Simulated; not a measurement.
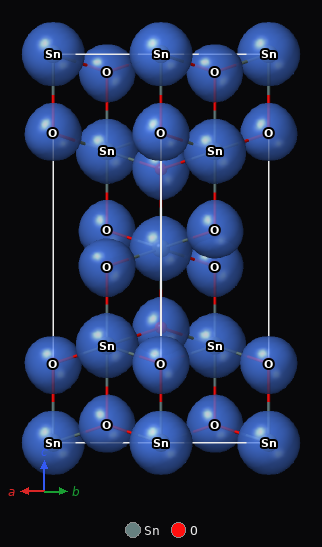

Figure 1: SnO2. Isosurface of the valence pseudo-density at 1 e/Å³ (blue), seen along [110]. Sticks mark near contacts.

Space group I4₁/amd; a cell that goes back to a database of computed crystals (as listed there, or changed since), not necessarily the ambient phase; started from the database structure prototype, which need not be the ambient phase.

These are results of DFT, PBE0, plane waves, PAW, not measurements.

### Which contacts does the surface bridge?

At this value the density breaks into separate islands; it holds about 70 % of the electrons treated as valence (semicore included). It bridges none of the near contacts. It is pinched off along the sampled Sn–O (2.05 Å) contacts. On the grid the lowest density along these lines, outside the cores, is 0.66 e/Å³ (Sn–O, 2.05 Å).

The PBE0 single point behind this (6 atoms in its input) took 3.3 min of wall time on 4 threads of Arm Neoverse V1, with a peak memory of 3.1 GiB. The host was shared, and the program was a development build.
